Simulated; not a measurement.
MnH2O2. A set of calculations on one system.

Space group P1; not relaxed (largest force 0.5 eV/Å); the calculation finds a residual pressure of about −5 GPa at this fixed cell; spin-polarised. Net moment 5.0 μB in the 5-atom cell of the calculation; other magnetic orders weren't tried. The cell comes from a database of computed structures, not from a measurement.

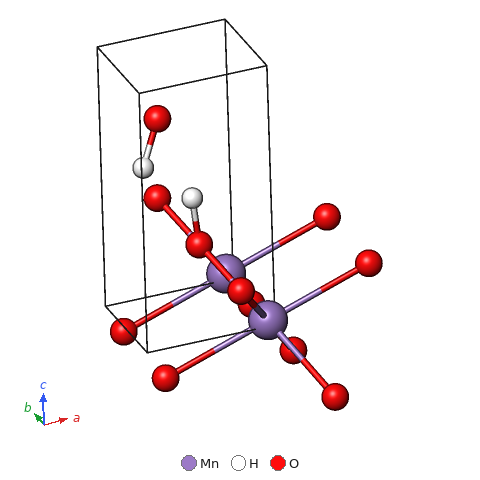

The conventional cell.

Input

```
crystal:
  lattice:
    - [3.370109, 0.0, 0.0]
    - [1.682788, 2.925452, 0.0]
    - [0.179454, 0.662222, 4.957896]
  atoms:
    - { symbol: Mn, position: [0.948424, 0.005859, 0.0231], spin: 4.0 }
    - { symbol: H, position: [0.56977, 0.581334, 0.431005] }
    - { symbol: H, position: [0.155051, 0.449318, 0.615968] }
    - { symbol: O, position: [0.62473, 0.620003, 0.239209] }
    - { symbol: O, position: [0.263386, 0.406008, 0.801112] }
magnetization:
  spin_polarized: true
basis:
  ecutwfc: 500
  fft_grid_basis: typed
kpoints:
  mp_grid: { grid: [8, 10, 6] }
hamiltonian:
  xc: r2scan
  pseudopotentials: { kind: paw }
scf:
  occupations: { method: gaussian, width: 0.05 }
output:
  forces: true
  stress: true
  eigenvalues: true
  bader: true
  write_density: true
  volumetric_format: npy
  populations: true
  elf: true
```

Launched as:

```sh
dft run input.yaml --threads 2 --pin off --max-ram 4096MiB --backend cpu --events-out ev --progress --plain --runs-dir out
```

The picture shows the conventional cell (a = 3.37 Å, b = 3.37 Å, c = 5.01 Å, α = 82.38°, β = 87.95°, γ = 60.09°).

Computed with DFT r2SCAN, scalar-relativistic, plane waves, PAW.

Core electrons are frozen (PAW), so the maps are meaningful between the atoms, not at the nuclei.

## 1. Bonding charge

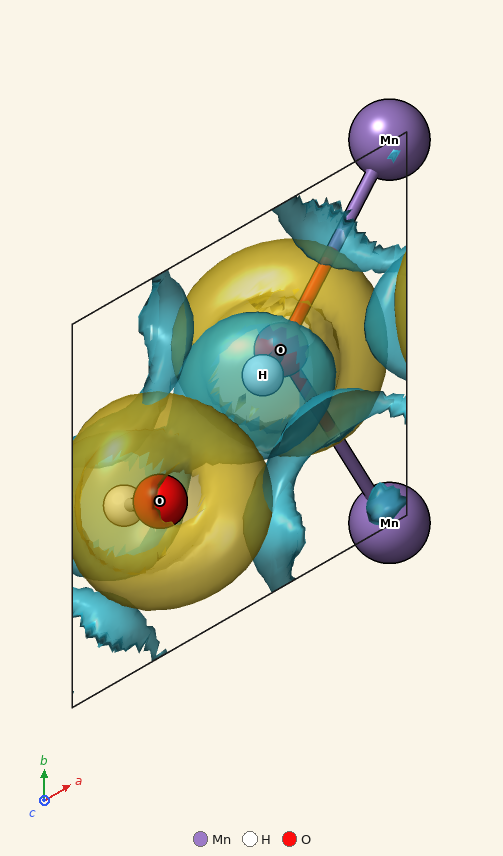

Density of the crystal less the sum of free-atom densities: yellow surfaces at +0.06 and cyan ones at −0.06 e/Å³, in the conventional cell seen along the c axis (the regions close to the nuclei are left out). Cores are masked to 0.9 Å (Mn), 0.4 Å (H) and 0.6 Å (O).

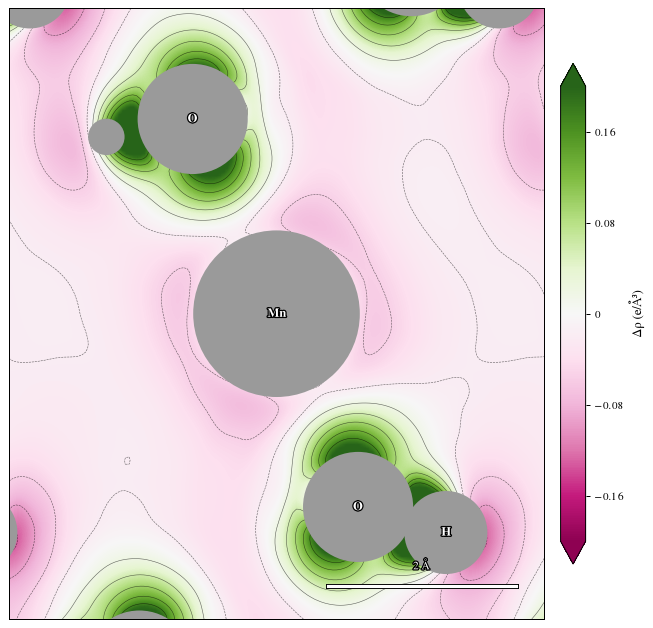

The same field as a map on the (11̄0) plane of the conventional cell, with grey discs over the atomic cores.

Describe the bonding charge.

Answer. H–O (0.97 Å): Δρ is +0.33 e/Å³ at the midpoint (inside or at the edge of a masked core, so read it with care).
Mn–O (2.20 Å): Δρ is +0.015 e/Å³ at the midpoint (close to a masked core, so read it with care).
Mn–Mn (3.37 Å): Δρ is −0.04 e/Å³ at the midpoint (this contact isn't in the plane drawn).
Over the whole cell, outside the masked cores, the largest gain lies at the edge of the masked core of O, and the largest loss lies at the edge of the masked core of H.
In all about 0.23 e an atom is rearranged against the free atoms.
Bader charges: Mn +1.55, H +0.55 and O −1.33 e.

## 2. States by energy

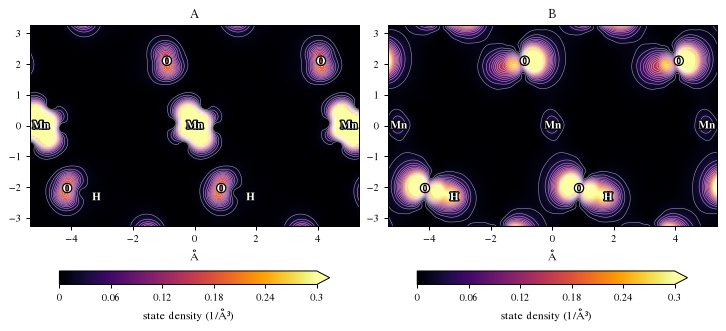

MnH2O2: densities of the states in two energy windows, on the (11̄0) plane of the conventional cell.

The windows, about the valence-band maximum, are −9.3 to −6.2 eV and −1.2 to 0.0 eV. Which panel shows which?

Answer. Panel A: −1.2 to 0.0 eV, the whole upper valence band, mainly Mn 3d (65 %) and O 2p (30 %).
Panel B: −9.3 to −6.2 eV, a separate group of bands, mainly O 2p (70 %) and H 1s (15 %).
The characters are Löwdin shares on a minimal set of atomic orbitals.

## 3. Taking out a sublattice

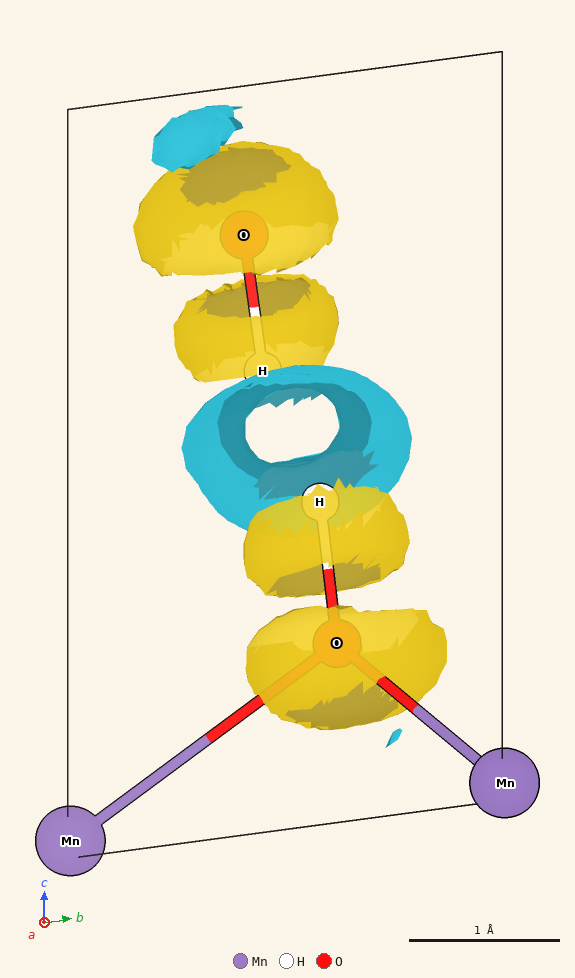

Density of the crystal less the densities of its H sublattice and of the rest (Mn and O), each computed alone with the atoms in place (the rest with spin, the H sublattice with): yellow surfaces at +0.06 and cyan ones at −0.06 e/Å³, in the conventional cell seen along the a axis (the regions close to the nuclei are left out). Cores are masked to 0.9 Å (Mn), 0.4 Å (H) and 0.6 Å (O).

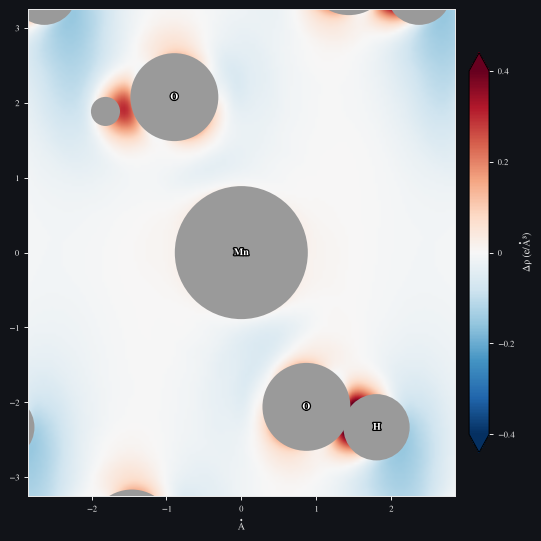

The same field as a map on the (11̄0) plane of the conventional cell, with grey discs over the atomic cores.

How does charge move when the H sublattice is put in?

Answer. Over the whole cell, outside the masked cores, the largest gain lies at the edge of the masked core of O, and the largest loss, 0.15 e/Å³, lies 0.6 Å from a hydrogen nucleus. About 0.4 e is rearranged for each H atom. By Bader's partition H carries +0.55 e, so it gives electrons to the rest.

What is E(crystal) − E(H sublattice) − E(rest) for each H atom?

Answer. E(crystal) − E(H sublattice) − E(rest) is −4.1 eV for each H atom (negative: bound). The references are the frozen sublattices, not the elements, so this isn't a formation energy.

## 4. Change of volume

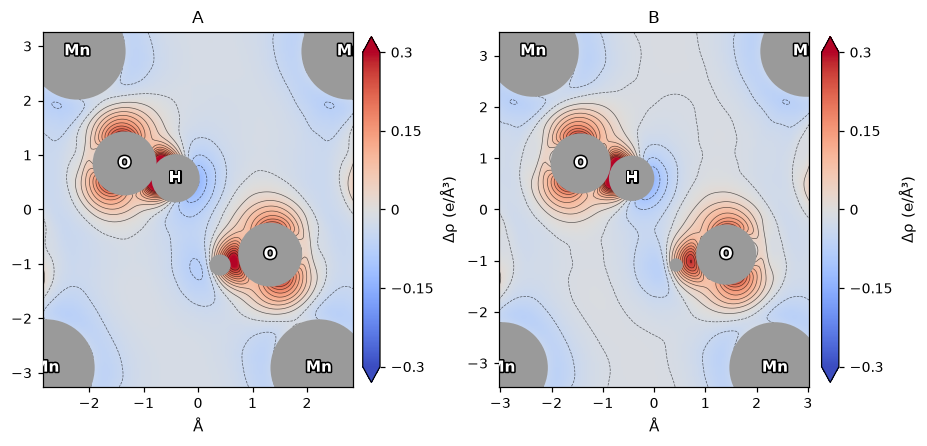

MnH2O2: deformation density on the (11̄0) plane of the conventional cell at two volumes, with the same fractional coordinates and one colour scale. Grey discs cover the cores.

How do the two volumes compare, and how does the bonding charge respond?

Answer. B is the larger cell: B has 120 % of the volume of A.
- The pressure is −5 GPa in A and −17 GPa in B.
- Bader charges in A: Mn +1.55, H +0.55 and O −1.33 e; in B: Mn +1.55, H +0.53 and O −1.31 e.
- The rearranged charge is 0.23 e an atom in A and 0.24 e in B.
- The net moment is 5.00 μB a cell in A and 5.00 μB in B.
- The scaled cell isn't relaxed: forces reach 2.8 eV/Å.

## 5. Doping

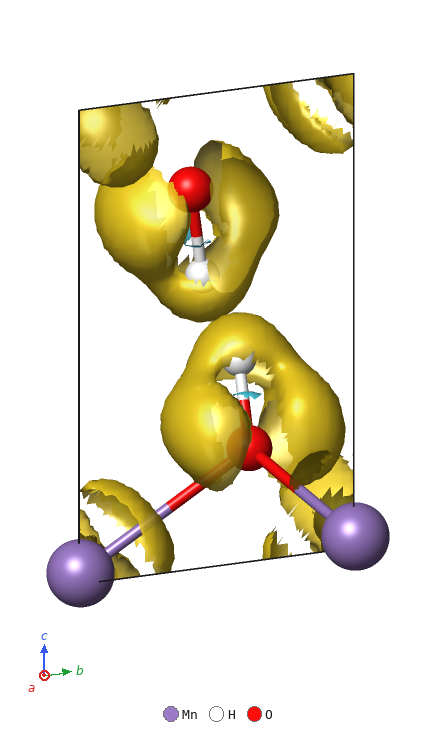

Where the hole sits when 0.2 electron is taken from the 5-atom cell of the calculation (uniform compensating background, atoms fixed); the change of density for each carrier, counted positive where the carrier is: yellow surfaces at +0.03 and cyan ones at −0.03 1/Å³, in the conventional cell seen along the a axis (the regions close to the nuclei are left out). Cores are masked to 0.9 Å (Mn), 0.4 Å (H) and 0.6 Å (O).

Where does the doped charge go?

Answer. Summed over atomic cells sized by the Bader volumes, the hole divides as O about 55 %, Mn about 40 % and H about 10 %; the most favoured element is Mn, which fills 20 % of the volume.
Over the whole cell, outside the cores, it is densest at the edge of the masked core of O.
The counter-flow of charge adds up to under 0.1 e for each carrier.
These are shares of the net change, screening included; the states that take the carrier can be more concentrated.
The cell's moment goes from 5.00 to 4.80 μB.

## 6. Moving an atom

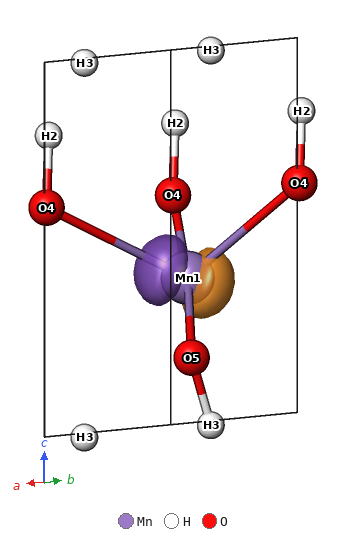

MnH2O2: one atom of the 5-atom cell (and its periodic copies) was moved a little. Density after less density before, orange at +1.5 and purple at −1.5 e/Å³, seen along [110]; cell a = 3.37 Å, b = 3.37 Å, c = 5.01 Å, α = 82.38°, β = 87.95°, γ = 60.09°. The lobes lie largely inside the PAW sphere, where the density is a smoothed one.

Not relaxed before the move (largest force component 0.5 eV/Å).

Which atom moved, and which way?

Answer. Mn1 moved towards the orange lobe, to the right in the picture. In the run the shift was 0.10 Å roughly along [−2 2 −1] in the axes of the cell drawn.

What restoring force does the calculation give for this move?

Answer. The force on it changes by 0.46 eV/Å along the move, against it: a stiffness of about 4.6 eV/Å² for this sublattice shift.

## 7. Putting it together

Charge passes from Mn (Pauling electronegativity 1.55, the largest loss an atom) to O (3.44, the largest gain), the direction that the scale predicts; the Bader charges fall short of whole formal charges, as they usually do. The hole favours Mn (40 % of it on 20 % of the volume), in line with the top of the valence band, which is mainly Mn 3d. A carrier enters the states at the band edge, and screening then spreads part of it over the cell. The two pressures give a mean stiffness −ΔP/Δln V of about 68 GPa over this range, with the atoms held at their fractional positions.

Run times: 3.8 min (base cell), 87 s (state densities), 4.2 min (the rest), 60 s (sublattice H), 4.7 min (scaled cell), 4.6 min (hole) and 4.1 min (moved atom), on 2 threads of Arm Neoverse N1, on a shared host.
